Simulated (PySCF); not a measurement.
## Two runs on I

System: I (1 atom in the cell).
Method of the first run: Kohn-Sham DFT of a periodic cell in Gaussian orbitals, PBE, DZVP-MOLOPT-SR/GTH-PBE, no spin polarisation (PySCF 2.14.0).

The structure derives from a Materials Project entry. Its volume is 0.94 times that of the source entry. Text and figures count atoms from 1; the logs count them from 0 in places.

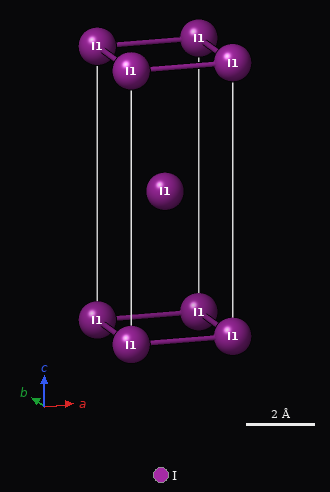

**Figure 1.** The input geometry (ball-and-stick view of the cell 2 times as large as that of the calculation, set on its symmetry axes, seen slightly off an axis; atoms are numbered from 1 in the order of the input).

Input, the first run:
```python
import json
import numpy as np
from pyscf.pbc import gto, scf, dft, df

cell = gto.Cell()
cell.a = '''
 -1.5844374291    1.5844374291    4.1777466731
  1.5844374291   -1.5844374291    4.1777466731
  1.5844374291    1.5844374291   -4.1777466731'''
cell.atom = '''
I    0.0000000000    0.0000000000    0.0000000000'''
cell.unit = 'A'
cell.basis = 'DZVP-MOLOPT-SR-GTH-q7'
cell.pseudo = 'GTH-PBE-q7'
cell.ke_cutoff = 50  # hartree
cell.exp_to_discard = 0.02
cell.precision = 1e-08
cell.space_group_symmetry = True
cell.symmorphic = False
cell.max_memory = 2940  # MB
cell.verbose = 4
cell.build()

res = {}
kpts = cell.make_kpts([12, 12, 12], space_group_symmetry=True, time_reversal_symmetry=True)
cell.space_group_symmetry = False  # the mesh holds the operations; no search on the supercells of the integral code
mf = dft.KRKS(cell, kpts, xc='pbe')
mf = mf.multigrid_numint()
mf = mf.smearing(sigma=0.00183747, method='fermi')  # hartree
mf.conv_tol = 1e-07
mf.max_cycle = 60

mf.kernel()
res.update(converged=bool(mf.converged), e_tot=mf.e_tot, nelec=cell.nelectron, nao=cell.nao, mesh=list(map(int, cell.mesh)), a=cell.lattice_vectors().tolist(), coords=cell.atom_coords().tolist(),
           mo_energy=[np.real(x).tolist() for x in mf.mo_energy], mo_occ=[np.real(x).tolist() for x in mf.mo_occ])
res.update(e_free=mf.e_free, e_zero=mf.e_zero)
res.update(kpts=kpts.kpts_scaled_ibz.tolist(), weights=kpts.weights_ibz.tolist())
res['parts'] = {k: float(np.real(v)) for k, v in mf.scf_summary.items() if np.isscalar(v)}
json.dump(res, open('results.json', 'w'))
if not mf.converged:
    raise SystemExit('SCF not converged')

print('levels (eV)')
for i, kp in enumerate(res['kpts'][:40]):
    print('k %7.4f %7.4f %7.4f  ' % tuple(kp), ' '.join('%.3f' % (x * 27.211386) for x in res['mo_energy'][i][:9]))

mf = mf.to_khf()  # unfold to the whole mesh
kpts = mf.kpts
# Mulliken populations
dm, s = np.asarray(mf.make_rdm1()), np.asarray(mf.get_ovlp())
sites = cell.aoslice_by_atom()[:, 2:]
tot = np.einsum('kij,kji->i', dm, s).real / len(kpts)
res['mulliken'] = [cell.atom_charge(i) - tot[a0:a1].sum() for i, (a0, a1) in enumerate(sites)]
print('Mulliken charges', np.round(res['mulliken'], 5))
res['done'] = True
json.dump(res, open('results.json', 'w'))
```

Command:
```bash
OMP_NUM_THREADS=2 python -u run.py > log
```

Hardware: 2 threads of Intel Xeon @ 2.50GHz (Skylake/Cascade Lake), 189 GiB of memory available, shared host.

Output, shortened to warnings, some set-up lines, iterations and results (the first run):
```
k-points in IBZ                         weights
[...]
cycle= 1 E= -11.4607003102716  delta_E= 0.031  |g|= 0.387  |ddm|= 20.7
cycle= 2 E= -11.4617634621073  delta_E= -0.00106  |g|= 0.111  |ddm|= 2.31
cycle= 3 E= -11.4618699556566  delta_E= -0.000106  |g|= 0.00453  |ddm|= 0.619
cycle= 4 E= -11.4618703356867  delta_E= -3.8e-07  |g|= 1.45e-05  |ddm|= 0.0251
cycle= 5 E= -11.4618703356473  delta_E= 3.94e-11  |g|= 1.18e-06  |ddm|= 8.8e-05
    sigma = 0.00183747  Optimized mu = 0.137562414468  entropy = 0.0478540009578
nelec by numeric integration = 7.000000000000007
    Total E(T) = -11.4618703356902  Free energy = -11.4619582659814  E0 = -11.4619143008358
Extra cycle  E= -11.4618703356902  delta_E= -4.3e-11  |g|= 4.18e-07  |ddm|= 9.76e-06
converged SCF energy = -11.4618703356902
levels (eV)
k  0.0000  0.0000  0.0000   -10.298 1.359 4.702 4.702 11.438 11.770 19.106 19.106 22.336
k  0.5000  0.0000  0.5000   -8.737 -1.824 1.986 5.705 10.756 14.139 15.747 17.027 19.890
k  0.5000  0.5000 -0.0000   -7.210 -0.560 -0.384 3.258 8.658 12.177 14.308 19.167 20.641
k  0.5000  0.5000  0.5000   -10.154 -0.217 4.581 4.581 11.228 13.800 13.988 20.229 20.229
k  0.5833  0.0000  0.4167   -8.884 -1.478 1.924 5.624 11.086 13.961 15.141 17.288 20.022
k  0.5833  0.4167 -0.0000   -7.510 -0.299 -0.184 3.136 9.351 12.489 14.350 17.107 21.803
k  0.5833  0.4167  0.5000   -10.009 -0.052 3.852 3.937 12.434 13.551 13.742 19.326 19.673
k  0.5833  0.4167  0.5833   -9.867 0.108 2.308 4.814 12.390 13.232 14.827 19.404 19.612
k  0.5833  0.5000  0.5000   -10.085 -0.114 3.832 4.644 11.772 13.435 14.023 19.798 20.243
k  0.5833  0.5833  0.4167   -10.164 -0.134 4.589 4.589 11.242 13.090 14.684 20.069 20.069
k  0.6667 -0.0000  0.3333   -9.240 -0.534 1.776 5.415 11.781 13.672 14.116 18.057 19.413
k  0.6667  0.3333  0.0000   -8.222 0.409 0.411 2.788 11.026 13.420 14.690 15.252 21.461
k  0.6667  0.3333  0.5000   -9.578 0.429 2.484 2.663 12.943 14.661 15.090 17.807 18.308
k  0.6667  0.3333  0.5833   -9.466 0.572 0.805 4.356 12.486 13.512 16.427 17.994 18.554
k  0.6667  0.3333  0.6667   -9.161 -0.596 0.980 5.358 11.579 13.283 17.539 17.873 18.903
k  0.6667  0.4167  0.5000   -9.796 0.209 2.377 4.084 13.058 13.218 14.812 18.404 19.079
k  0.6667  0.4167  0.5833   -9.542 0.504 0.746 5.073 12.430 12.864 16.516 18.570 19.052
k  0.6667  0.5000  0.4167   -10.019 0.029 3.861 3.946 12.446 13.100 14.005 19.029 19.496
k  0.6667  0.5000  0.5000   -9.877 0.186 2.319 4.822 12.366 13.044 14.936 18.429 20.162
k  0.6667  0.5833  0.4167   -10.104 0.048 3.850 4.659 11.791 12.771 14.460 19.175 19.957
k  0.6667  0.6667  0.3333   -10.192 0.105 4.611 4.611 11.280 12.320 15.480 19.729 19.729
k  0.6667  0.6667  0.6667   -8.169 0.279 0.424 2.276 11.314 12.201 14.647 18.276 20.474
k  0.7500 -0.0000  0.2500   -9.650 0.818 1.620 5.155 11.711 13.248 14.560 17.715 19.220
k  0.7500  0.0000  0.6667   -7.829 -0.570 0.657 2.598 10.399 11.888 14.638 18.468 20.598
k  0.7500  0.2500  0.0000   -9.029 1.376 1.456 2.302 11.662 14.917 15.424 15.704 18.622
k  0.7500  0.2500  0.5000   -8.919 1.179 1.207 1.420 12.258 13.968 16.736 17.691 18.013
[...]
```

For the second run the input was changed thus:
```diff
- -1.5844374291    1.5844374291    4.1777466731
-  1.5844374291   -1.5844374291    4.1777466731
-  1.5844374291    1.5844374291   -4.1777466731'''
+ -1.6066002635    1.6066002635    4.2361842651
+  1.6066002635   -1.6066002635    4.2361842651
+  1.6066002635    1.6066002635   -4.2361842651'''
```

How does the second run compare with the first run?

With the same functional and potentials, the second run lies 22.4 meV per atom lower. The volume per atom goes from 41.95 to 43.74 Å³. The number of SCF iterations is the same.

Output, shortened to warnings, some set-up lines, iterations and results (the second run):
```
k-points in IBZ                         weights
[...]
cycle= 1 E= -11.4614785608143  delta_E= 0.0219  |g|= 0.391  |ddm|= 20.4
cycle= 2 E= -11.4625817305364  delta_E= -0.0011  |g|= 0.114  |ddm|= 2.36
cycle= 3 E= -11.4626977441555  delta_E= -0.000116  |g|= 0.0047  |ddm|= 0.638
cycle= 4 E= -11.4626981144726  delta_E= -3.7e-07  |g|= 1.56e-05  |ddm|= 0.0258
cycle= 5 E= -11.462698114338  delta_E= 1.35e-10  |g|= 9.9e-07  |ddm|= 0.000106
    sigma = 0.00183747  Optimized mu = 0.118960553228  entropy = 0.0459255529644
nelec by numeric integration = 7.000000000000003
    Total E(T) = -11.4626981143674  Free energy = -11.4627825011932  E0 = -11.4627403077803
Extra cycle  E= -11.4626981143674  delta_E= -2.94e-11  |g|= 3.56e-07  |ddm|= 8.18e-06
converged SCF energy = -11.4626981143674
levels (eV)
k  0.0000  0.0000  0.0000   -10.515 1.022 4.136 4.136 11.065 11.531 18.538 18.538 21.540
k  0.5000  0.0000  0.5000   -9.086 -2.006 1.619 5.060 10.570 13.660 15.191 16.520 19.313
k  0.5000  0.5000 -0.0000   -7.697 -0.819 -0.658 2.802 8.496 11.918 13.919 18.615 20.091
k  0.5000  0.5000  0.5000   -10.388 -0.432 4.029 4.029 10.868 13.145 13.563 19.568 19.568
k  0.5833 -0.0000  0.4167   -9.217 -1.684 1.562 4.986 10.882 13.502 14.662 16.762 19.337
k  0.5833  0.4167 -0.0000   -7.961 -0.586 -0.466 2.687 9.152 12.222 13.974 16.744 21.087
k  0.5833  0.4167  0.5000   -10.252 -0.276 3.361 3.422 11.986 12.917 13.243 18.765 19.047
k  0.5833  0.4167  0.5833   -10.121 -0.124 1.898 4.245 11.993 12.631 14.221 18.792 19.074
k  0.5833  0.5000  0.5000   -10.323 -0.335 3.333 4.087 11.382 12.858 13.499 19.185 19.583
k  0.5833  0.5833  0.4167   -10.397 -0.355 4.036 4.036 10.881 12.573 14.138 19.424 19.424
k  0.6667  0.0000  0.3333   -9.539 -0.799 1.423 4.795 11.530 13.249 13.749 17.483 18.620
k  0.6667  0.3333 -0.0000   -8.600 0.065 0.102 2.362 10.727 13.125 14.306 14.976 20.589
k  0.6667  0.3333  0.5000   -9.851 0.180 2.080 2.211 12.366 14.019 14.479 17.265 17.758
k  0.6667  0.3333  0.5833   -9.749 0.315 0.474 3.818 11.965 13.004 15.730 17.441 17.968
k  0.6667  0.3333  0.6667   -9.471 -0.852 0.697 4.745 11.161 12.846 16.832 17.301 18.265
k  0.6667  0.4167  0.5000   -10.054 -0.029 1.963 3.566 12.500 12.704 14.191 17.848 18.481
k  0.6667  0.4167  0.5833   -9.819 0.247 0.420 4.483 11.925 12.436 15.813 18.011 18.413
k  0.6667  0.5000  0.4167   -10.261 -0.200 3.369 3.429 11.997 12.553 13.455 18.471 18.889
k  0.6667  0.5000  0.5000   -10.129 -0.052 1.908 4.252 11.961 12.490 14.313 17.914 19.503
k  0.6667  0.5833  0.4167   -10.340 -0.184 3.349 4.100 11.399 12.273 13.919 18.618 19.323
k  0.6667  0.6667  0.3333   -10.421 -0.133 4.055 4.055 10.917 11.880 14.906 19.115 19.115
k  0.6667  0.6667  0.6667   -8.555 -0.018 0.088 1.903 10.974 11.854 14.279 17.757 19.797
k  0.7500  0.0000  0.2500   -9.914 0.478 1.274 4.556 11.487 12.825 14.213 16.955 18.593
k  0.7500  0.0000  0.6667   -8.249 -0.828 0.316 2.200 10.136 11.576 14.245 17.955 19.967
k  0.7500  0.2500 -0.0000   -9.337 1.023 1.050 1.907 11.372 14.569 14.998 15.267 17.843
k  0.7500  0.2500  0.5000   -9.242 0.869 0.887 1.029 11.760 13.455 16.260 17.132 17.247
[...]
```

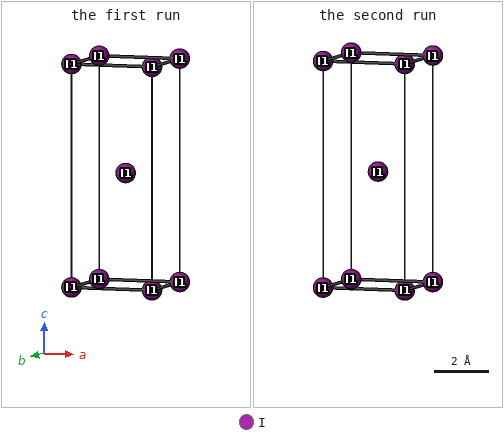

**Figure 2.** The two input geometries at one scale (ball-and-stick view of the cell 2 times as large as that of the calculation, set on its symmetry axes, seen at an oblique angle). The atoms keep their places relative to the cell (all moves are under 0.005 Å). Cell: a = b 3.169 → 3.213 Å (+1.4 %), c 8.355 → 8.472 Å (+1.4 %). Volume +4.3 %. Among the contacts that change: I1–I1 3.169 → 3.213 Å.

The two runs side by side:

```tsv
quantity	the first run	the second run
outcome	converged	converged
free energy per atom (eV)	−311.8958	−311.9182
energy per atom, smearing taken to zero (eV)	−311.8946	−311.9171
gap on the mesh (eV)	0.00	0.00
volume per atom (Å³)	41.95	43.74
SCF iterations	5	5
irreducible k-points	163	163
basis functions	13	13
wall time (shared host)	5.9 min	6.3 min
```

For both runs: The cell holds an odd number of electrons but the run has no spin polarisation, so it comes out as a metal.
